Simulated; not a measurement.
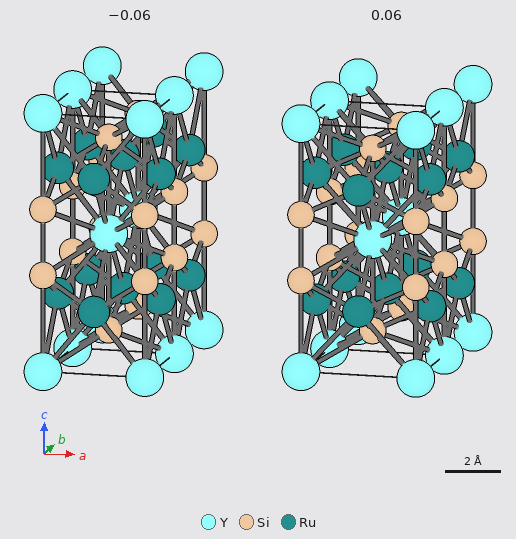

Crystalline YSi2Ru2 (set up in I4/mmm), under uniaxial strain along a (b, c and atoms relaxed), with energies (extrapolated to zero smearing) counted from the relaxed crystal, which is the row at zero. The picture shows the first and the last member. The picture is a ball-and-stick view of the cell of the calculation, repeated 1 × 2 × 1 with one cell outlined, seen slightly off an axis.

Computed with an electronic-structure code: DFT PBEsol, scalar-relativistic, plane waves, PAW. Settings: plane-wave cutoff 420 eV; k-point mesh 8 × 8 × 4; occupations gaussian; smearing width 0.1 eV; no spin polarisation; force threshold 0.008 eV/Å.

```csv
strain,energy (meV/atom),a (Å),b (Å),c (Å)
−0.06,34.00,3.888,4.208,9.754
−0.04,?,?,?,?
−0.02,4.17,4.053,4.160,9.574
0.0,0.00,4.136,4.136,9.507
0.02,4.00,4.219,4.110,9.449
0.04,16.50,4.301,4.084,9.405
0.06,37.45,4.384,4.059,9.367
```

**Estimate the missing row from the others, and compare with the calculation.**

A parabola through three neighbouring rows (−0.06, −0.02, 0.0) gives, with Lagrange weights, (0.3333)(34.00) + (1.0000)(4.17) + (−0.3333)(0.00) = 15.50 meV/atom. The calculation gives 16.05 meV/atom (a = 3.971 Å, b = 4.183 Å, c = 9.658 Å). The estimate is 0.55 meV/atom too low. From the first member to the last: Ru–Y 3.275 → 3.058 Å, Si–Y 3.633 → 3.440 Å, Ru–Y 3.063 → 3.248 Å.

The whole series:

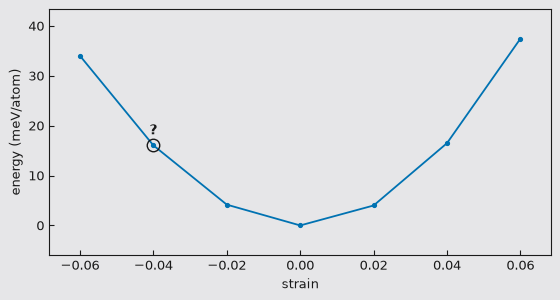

Whether another phase lies lower wasn't checked.

Wall-clock times with 10 atoms in the input, where recorded: PBEsol single point, 46 s; PBEsol cell relaxation (6 runs), 7.4 to 11 min each. They ran on one thread of Arm Neoverse N1. Launch command: `dft run input.yaml --threads 1 --pin off --max-ram 2560MiB --backend cpu --events-out ev --progress --plain --runs-dir out`. The times give a sense of scale, and aren't a controlled comparison. The hosts were shared, and the program was a development build.
